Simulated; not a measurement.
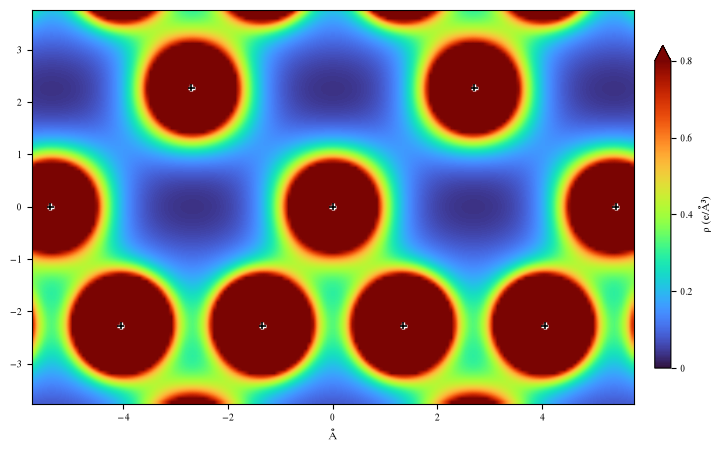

The valence pseudo-density on a plane through atoms (crosses mark nuclei in the plane).

These are results of DFT r2SCAN, scalar-relativistic, plane waves, PAW, not measurements.

Candidates:
A. YPd3, a = 3.97 Å, b = 3.97 Å, c = 3.97 Å, α = 90.00°, β = 90.00°, γ = 90.00°. Space group Pm-3m; changed on purpose from its base cell (volume × 0.91); computed pressure about 16 GPa in this cell; computed without spin polarisation.
B. HfCo2, a = 6.89 Å, b = 6.89 Å, c = 6.89 Å, α = 90.00°, β = 90.00°, γ = 90.00°. Space group Fd-3m; spin-polarised.
C. SbPd, a = 3.94 Å, b = 3.94 Å, c = 5.40 Å, α = 90.00°, β = 90.00°, γ = 120.00°. Space group P6₃/mmc; changed on purpose from its base cell (volume × 0.88, shape and atoms relaxed); computed pressure about 20 GPa in this cell.

### Which system is this?

Candidate C: SbPd on the (110) plane of the conventional cell, which holds Sb and Pd. Sb–Pd (2.64 Å): ρ is about 0.42 e/Å³ halfway. Pd–Pd (2.70 Å): ρ is about 0.33 e/Å³ halfway.

Time and hardware: 3 timed runs behind this (inputs of 4 to 6 atoms) needed 12 s to 4.4 min of wall time each, on 1 to 2 threads of virtual AMD Turin (Zen 5). The hosts were shared with other jobs. The program was a development build.
